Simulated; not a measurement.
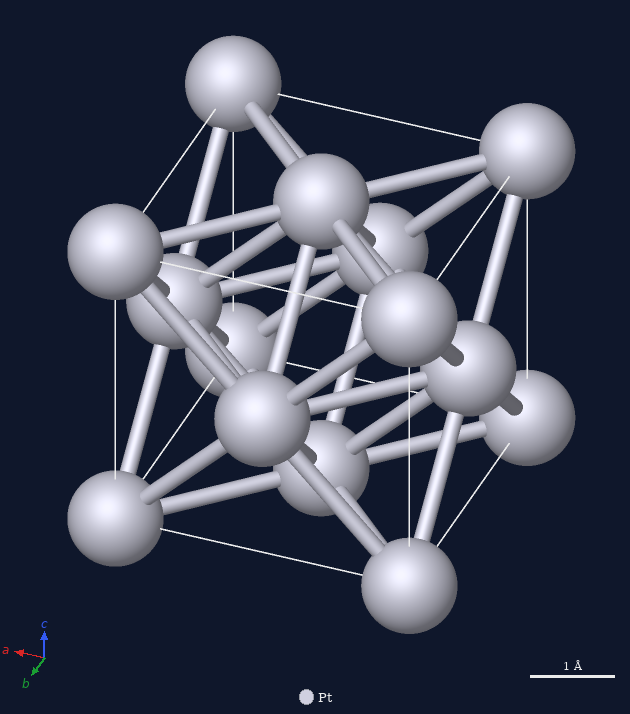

Shown here is a ball-and-stick view of the crystal, taken from a general direction. Thin lines show the drawn cell (a repeat of the simulation cell), with boundary atoms drawn in all their periodic places. Cell: a = 3.772 Å, b = 3.772 Å, c = 3.871 Å, α = 90.00°, β = 90.00°, γ = 90.00°.

State composition, symmetry and coordination.

- The element is platinum.
- Strictly the space group is I4/mmm (No. 139, within 0.01 Å). It is a distorted form of a face-centred cubic structure, space group Fm-3m (No. 225) within 0.25 Å: face-centred cubic (Cu type).
- The cell holds four atoms.
- Pt is surrounded by twelve Pt in a cuboctahedral arrangement at about 2.7 Å.
- The bonds build a three-dimensional framework.

It goes back to a measured structure from the Crystallography Open Database. The cell was then strained or its atoms displaced on purpose. It was the input of a calculation with the program.

At this level of theory the cell isn't at rest (compressed, at 45 GPa), so its distances can differ from those at equilibrium, the more so the softer the solid.

Cost: the PBE single point behind this took 6.1 s of wall time on 2 threads of Intel Xeon at 2.7 GHz, with a peak memory of 0.53 GiB. Launch command: `dft run input.yaml --threads 2 --pin off --max-ram 5120MiB --backend cpu --events-out ev --progress --plain --runs-dir out`. The host was shared, so the time is rough. The program was a development build.
